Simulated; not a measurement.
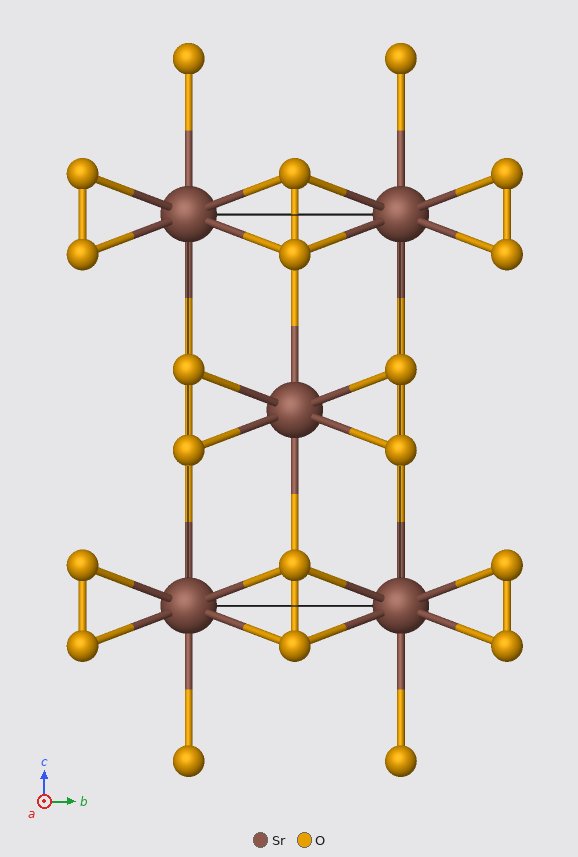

An orthographic ball-and-stick view of the structure, along the a axis. One conventional unit cell is outlined, and atoms on its boundary appear in each equivalent place. Some neighbours outside the box are added.

The lattice constants are a = 3.550 Å, b = 3.550 Å, c = 6.550 Å, α = 90.00°, β = 90.00°, γ = 90.00°.

Pairs joined by sticks: O–O up to 1.53 Å, O–Sr up to 3.28 Å (cut-off distances).

The composition is SrO₂.

### Give the crystal system and centring.

Body-centred tetragonal.

### Which atoms are bonded to Sr?

Each Sr has ten O at about 2.6 Å.

### Give the coordination environment of O.

Each O has five Sr and one O (about 2.6 Å to Sr, 1.3 Å to O).

### What kind of network do the bonds form?

With all bonds counted the structure is a three-dimensional framework. Leaving out the bonds to Sr, what remains is separate O2 groups.

Starting structure: a structure as deposited in the Crystallography Open Database. Earlier steps of the study may have refined or changed the cell and positions. An electronic-structure calculation with the program was run on it.

At this level of theory the cell isn't at rest (compressed, at 10 GPa and force components up to 5.0 eV/Å), so its distances can differ from those at equilibrium, the more so the softer the solid.

Timing: the run behind this (3 atoms in its input) took 1.7 min of wall time on one thread (processor not recorded). The program was a development build.
